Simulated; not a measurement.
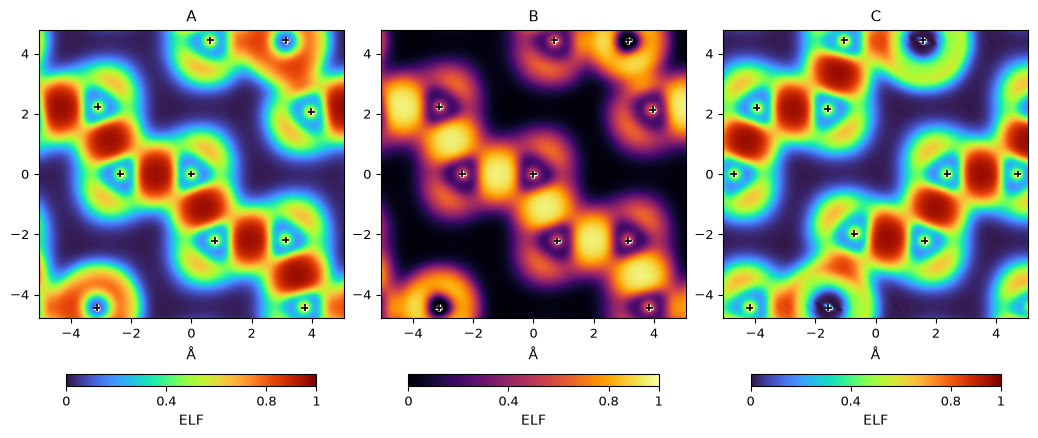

The ELF of 3 systems, each on a plane through atoms (crosses mark nuclei in the plane).

Method: DFT r2SCAN, scalar-relativistic, plane waves, PAW.

System 1: Si$_{31}$Se (cell charge +1, with a compensating background) (cell with a defect), the (001) plane of the calculation cell. Spin-polarised.

```yaml
crystal:
  lattice:
    - [-5.44370, 5.44370, -5.44370]
    - [-5.44370, -5.44370, 5.44370]
    - [5.44370, 5.44370, 5.44370]
  atoms:
    - { symbol: Se, position: [0.99899, 0.99931, 0.74953] }
    - { symbol: Si, position: [0.75007, 0.25290, 0.74955] }
    - { symbol: Si, position: [0.75006, 0.99934, 0.00312] }
    - { symbol: Si, position: [0.49890, 0.49933, 0.74947] }
    - { symbol: Si, position: [0.50148, 0.24825, 0.99842] }
    - { symbol: Si, position: [0.49891, 0.99930, 0.24950] }
    - { symbol: Si, position: [0.25258, 0.75042, 0.74954] }
    - { symbol: Si, position: [0.24791, 0.50182, 0.99846] }
    - { symbol: Si, position: [0.24790, 0.24825, 0.25202] }
    - { symbol: Si, position: [0.25260, 0.99935, 0.50063] }
    - { symbol: Si, position: [0.99891, 0.75035, 0.00307] }
    - { symbol: Si, position: [0.99896, 0.49935, 0.24953] }
    - { symbol: Si, position: [0.99893, 0.25287, 0.50056] }
    - { symbol: Si, position: [0.74540, 0.74574, 0.24701] }
    - { symbol: Si, position: [0.74539, 0.49680, 0.49595] }
    - { symbol: Si, position: [0.49650, 0.74576, 0.49595] }
    - { symbol: Si, position: [0.99900, 0.99932, 0.48273] }
    - { symbol: Si, position: [0.74814, 0.24881, 0.49872] }
    - { symbol: Si, position: [0.73220, 0.99932, 0.74955] }
    - { symbol: Si, position: [0.49863, 0.49898, 0.49996] }
    - { symbol: Si, position: [0.49934, 0.25017, 0.74952] }
    - { symbol: Si, position: [0.49932, 0.99935, 0.00033] }
    - { symbol: Si, position: [0.24855, 0.74854, 0.49873] }
    - { symbol: Si, position: [0.24972, 0.49966, 0.74951] }
    - { symbol: Si, position: [0.26576, 0.26609, 0.01629] }
    - { symbol: Si, position: [0.24970, 0.99930, 0.24984] }
    - { symbol: Si, position: [0.99898, 0.73252, 0.74952] }
    - { symbol: Si, position: [0.99899, 0.49966, 0.00034] }
    - { symbol: Si, position: [0.99898, 0.25015, 0.24987] }
    - { symbol: Si, position: [0.74813, 0.74852, 0.99903] }
    - { symbol: Si, position: [0.74941, 0.49898, 0.24919] }
    - { symbol: Si, position: [0.49865, 0.74981, 0.24919] }
```

System 2: Si$_{31}$S (cell with a defect), the (100) plane of the calculation cell. 

```cif
data_structure
_symmetry_space_group_name_H-M 'P 1'
_symmetry_Int_Tables_number 1
_cell_length_a 9.4288
_cell_length_b 9.4288
_cell_length_c 9.4288
_cell_angle_alpha 109.471
_cell_angle_beta 109.471
_cell_angle_gamma 109.471
_cell_volume 645.27
loop_
_atom_site_label
_atom_site_type_symbol
_atom_site_fract_x
_atom_site_fract_y
_atom_site_fract_z
_atom_site_occupancy
S1 S 0.00028 0.99998 0.74972 1
Si1 Si 0.75175 0.25192 0.74960 1
Si2 Si 0.75185 0.99985 0.00150 1
Si3 Si 0.50013 0.49983 0.74939 1
Si4 Si 0.50073 0.24840 0.99810 1
Si5 Si 0.50027 0.99999 0.24955 1
Si6 Si 0.25223 0.75151 0.74969 1
Si7 Si 0.24873 0.50028 0.99799 1
Si8 Si 0.24874 0.24839 0.25013 1
Si9 Si 0.25216 0.99982 0.50113 1
Si10 Si 0.00020 0.75139 0.00144 1
Si11 Si 0.00029 0.49991 0.24947 1
Si12 Si 0.00008 0.25181 0.50099 1
Si13 Si 0.74830 0.74799 0.24905 1
Si14 Si 0.74854 0.49984 0.49778 1
Si15 Si 0.49987 0.74803 0.49767 1
Si16 Si 0.00019 0.99990 0.48974 1
Si17 Si 0.75003 0.25068 0.49945 1
Si18 Si 0.74060 0.99999 0.74964 1
Si19 Si 0.49955 0.49920 0.49895 1
Si20 Si 0.50098 0.25003 0.74955 1
Si21 Si 0.50120 0.99997 0.99974 1
Si22 Si 0.25087 0.74966 0.49945 1
Si23 Si 0.25027 0.50063 0.74942 1
Si24 Si 0.25998 0.25957 0.00938 1
Si25 Si 0.25037 0.99984 0.25038 1
Si26 Si 0.00043 0.74072 0.74978 1
Si27 Si 0.00032 0.50076 0.99972 1
Si28 Si 0.00024 0.25010 0.25036 1
Si29 Si 0.74998 0.74959 0.00003 1
Si30 Si 0.74967 0.49922 0.24877 1
Si31 Si 0.49951 0.74930 0.24882 1
```

System 3: Si$_{31}$Te (cell charge +2, with a compensating background) (cell with a defect), the (011̄) plane of the calculation cell. 

### Match each panel to its system.

Panel A is system 1, Si$_{31}$Se: the plane holds Se and Si. Si–Si (2.34 Å): the ELF peaks at about 0.95 between the atoms; a covalent bond. Panel B is system 2, Si$_{31}$S: the plane holds S and Si. Si–Si (2.34 Å): the ELF peaks at about 0.95 between the atoms (a covalent bond). Panel C is system 3, Si$_{31}$Te: the plane holds Te and Si. Si–Si (2.34 Å): the ELF peaks at about 0.95 between the atoms, as expected for a shared electron pair.

Cost: 3 timed runs behind this (r2SCAN relaxation; inputs of 32 atoms) took 3.1 to 5.8 min of wall time each, on 8 threads of AMD EPYC (Zen 3). Launch command: `dft run input.yaml --threads 8 --pin off --max-ram 20480MiB --backend cpu --events-out ev --progress --plain --runs-dir out`. The hosts were shared with other jobs. The program was a development build.
